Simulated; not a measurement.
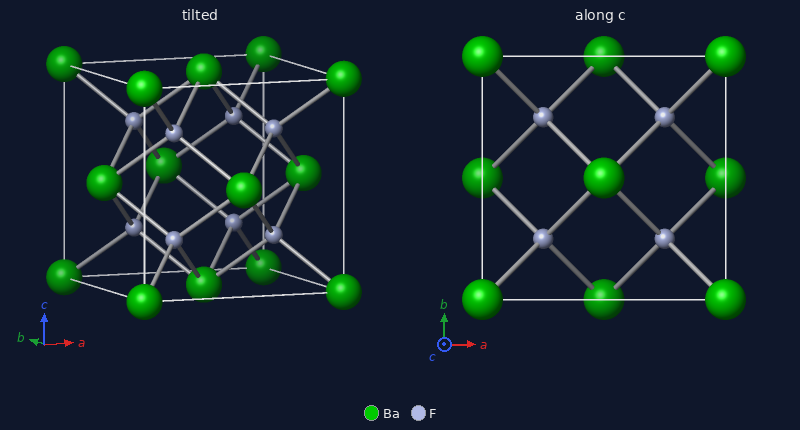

The image is a ball-and-stick drawing of a crystal, viewed slightly off an axis and along the c axis. The lines enclose the conventional unit cell; boundary atoms appear with their images.

Contacts drawn as bonds: Ba–F up to 3.27 Å (cut-off distances).

Determine the stoichiometry.

Answer. BaF₂. The cell holds 4 Ba, 8 F, counting shared atoms by their share.

Which of the Bravais lattices applies?

Answer. Face-centred cubic.

Name the space group.

Answer. Fm-3m (No. 225), with Ba on 4a and F on 8c.

Structure type?

Answer. Fluorite (CaF₂ type).

How many neighbours does F have, and of what kind?

Answer. Four Ba in a tetrahedral arrangement.

It goes back to a structure as deposited in the Crystallography Open Database. The cell was then strained or its atoms displaced on purpose. The program was used for an electronic-structure calculation on it.

At this level of theory the cell isn't at rest (compressed, at 9 GPa), so its distances can differ from those at equilibrium, the more so the softer the solid.

Time and hardware: the PBE single point behind this (3 atoms in its input) took 2.7 s of wall time on one thread (processor not recorded). Launch command: `dft run input.yaml --threads 1 --pin off --max-ram 1331MiB --backend cpu --events-out ev --progress --plain --runs-dir out`. The program was a development build.
